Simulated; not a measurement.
Zr8HS16 (cell with a defect)

The calculation's input:

```
crystal:
  lattice:
    - [-1.0e-10, -6.3829682949, 6.757906724]
    - [-1.0e-10, -6.3829682949, -6.757906724]
    - [7.3704169266, 6.3829682948, 0.0]
  atoms:
    - { symbol: Zr, position: [0.875, 0.875, 0.25] }
    - { symbol: Zr, position: [0.5, 0.5, 1.0] }
    - { symbol: Zr, position: [0.75, 0.75, 0.5] }
    - { symbol: Zr, position: [0.375, 0.375, 0.25] }
    - { symbol: Zr, position: [0.0, 0.0, 0.0] }
    - { symbol: Zr, position: [0.625, 0.625, 0.75] }
    - { symbol: Zr, position: [0.25, 0.25, 0.5] }
    - { symbol: Zr, position: [0.125, 0.125, 0.75] }
    - { symbol: S, position: [0.3095084477, 0.5238248857, 0.5] }
    - { symbol: S, position: [0.9345084477, 0.1488248857, 0.25] }
    - { symbol: S, position: [0.1845084477, 0.3988248857, 0.75] }
    - { symbol: S, position: [0.8095084477, 0.0238248857, 0.5] }
    - { symbol: S, position: [0.4345084477, 0.6488248857, 0.25] }
    - { symbol: S, position: [0.0595084477, 0.2738248857, 0.0] }
    - { symbol: S, position: [0.6845084477, 0.8988248857, 0.75] }
    - { symbol: S, position: [0.5595084477, 0.7738248857, 0.0] }
    - { symbol: S, position: [0.8154915523, 0.6011751143, 0.25] }
    - { symbol: S, position: [0.4404915523, 0.2261751143, 1.0] }
    - { symbol: S, position: [0.6904915523, 0.4761751143, 0.5] }
    - { symbol: S, position: [0.3154915523, 0.1011751143, 0.25] }
    - { symbol: S, position: [0.9404915523, 0.7261751143, 0.0] }
    - { symbol: S, position: [0.5654915523, 0.3511751143, 0.75] }
    - { symbol: S, position: [0.1904915523, 0.9761751143, 0.5] }
    - { symbol: S, position: [0.0654915523, 0.8511751143, 0.75] }
    - { symbol: H, position: [0.1395124347, 0.5589100607, 0.0082124168], spin: 1.0 }
basis:
  ecutwfc: 420
  xc_grid: 2
kpoints:
  mp_grid: { grid: [2, 2, 2], shift: [0.5, 0.5, 0.5] }
hamiltonian:
  xc: pbe
scf:
  occupations: { method: gaussian, width: 0.02 }
output:
  forces: true
  stress: false
  eigenvalues: true
  populations: true
  write_density: true
  write_potential: true
  elf: true
  volumetric_format: npy
magnetization:
  spin_polarized: true
relax:
  adjacent_minimum: "off"
  f_tol: 0.02
  max_steps: 60
```

Launched as:

```sh
dft run input.yaml --threads 4 --pin off --max-ram 8192MiB --backend cpu --events-out ev --progress --plain --runs-dir out
```

The fields are those of the run's last geometry, not of the input's.

Spin-polarised.

Computed with an electronic-structure code, DFT PBE, scalar-relativistic, plane waves, PAW.

### Predict the valence pseudo-density and electron localisation function between the atoms.

S–H (1.36 Å): ρ is about 1.4 e/Å³ halfway; the ELF climbs to about 1 towards the hydrogen, as it does in any bond to H (a covalent bond by its length).
Zr–S (2.49 Å): the density is about 0.5 e/Å³ at the midpoint; the ELF peaks at about 0.85 in the valence shell of S, 0.8 Å from its nucleus, and is about 0.40 at the midpoint.
Zr–S (2.57 Å): ρ at the midpoint is about 0.44 e/Å³; the ELF peaks at about 0.85 in the valence shell of S, 0.9 Å from its nucleus, and is about 0.40 at the midpoint.
Zr–S (2.57 Å): ρ is about 0.44 e/Å³ halfway; the ELF peaks at about 0.85 in the valence shell of S, 0.9 Å from its nucleus, and is about 0.40 at the midpoint.

### Does the calculation make it a metal, or give it a gap?

It has no gap at the Fermi level at this level of theory.

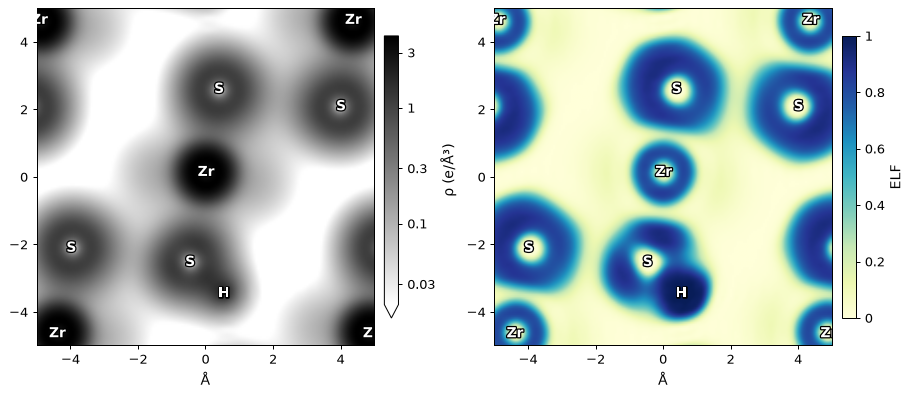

Computed valence pseudo-density and electron localisation function on the (001) plane of the calculation cell, in this order. 

Cost: a run of the PBE relaxation behind this (25 atoms in its input) took 6.2 min on 4 threads of Intel Xeon Platinum 8259CL (Skylake/Cascade Lake), with a peak memory of 2 GiB. The host was shared, so the time is rough. The program was a development build.
